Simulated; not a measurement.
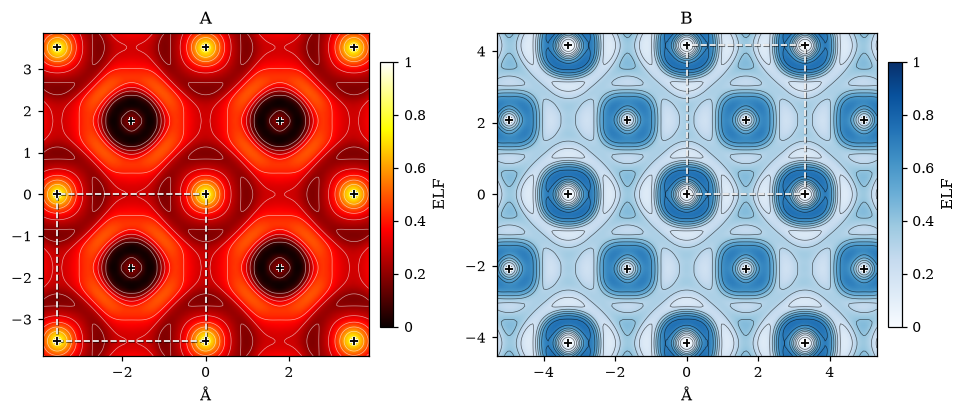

The ELF of 2 systems, each on a plane through atoms (crosses mark nuclei in the plane).

Computed with an electronic-structure code, Kohn-Sham DFT of a periodic cell, PBE, built-in PAW.

System 1: TaRu, the (010) plane of the conventional cell. Space group Cmmm; a cell that goes back to a database of computed crystals (as listed there, or changed since), not necessarily the ambient phase.

```yaml
crystal:
  lattice:
    - [3.30824, 0.00000, 0.00000]
    - [0.00000, 4.68323, 0.00000]
    - [0.00000, 0.00000, 4.16242]
  atoms:
    - { symbol: Ta, position: [0.00000, 0.50000, 0.50000] }
    - { symbol: Ta, position: [0.50000, 0.00000, 0.50000] }
    - { symbol: Ru, position: [0.00000, 0.00000, 0.00000] }
    - { symbol: Ru, position: [0.50000, 0.50000, 0.00000] }
```

System 2: AlNi₃, the (010) plane of the conventional cell. Space group P4/mmm; a cell that goes back to a database of computed crystals (as listed there, or changed since), not necessarily the ambient phase; computed pressure about 3 GPa in this cell; spin-polarised.

```xyz
4
Lattice="3.5583 0.0000 0.0000 0.0000 3.5583 0.0000 0.0000 0.0000 3.5231" Properties=species:S:1:pos:R:3 pbc="T T T"
Ni    1.7791    1.7791    0.0000
Ni    1.7791    0.0000    1.7615
Ni    0.0000    1.7791    1.7615
Al    0.0000    0.0000    0.0000
```

Q: Match each panel to its system.

A: Panel A is system 2, AlNi₃: the plane holds Ni and Al. Al–Ni (2.50 Å): the ELF is about 0.35 at the midpoint. Panel B is system 1, TaRu: the plane holds Ta and Ru. Ta–Ru (2.66 Å): the ELF is about 0.30 at the midpoint.

Wall time of the runs: PBE single point (2 atoms), 2.7 s on 2 threads of Arm Neoverse V1; PBE relaxation (4 atoms), 7.2 s on 2 threads of Arm Neoverse V2. Launch command: `dft run input.yaml --threads 2 --pin off --max-ram 5632MiB --backend cpu --events-out ev --progress --plain --runs-dir out`. Each time covers all that its run computed. The hosts were shared, so the times are rough. The program was a development build.
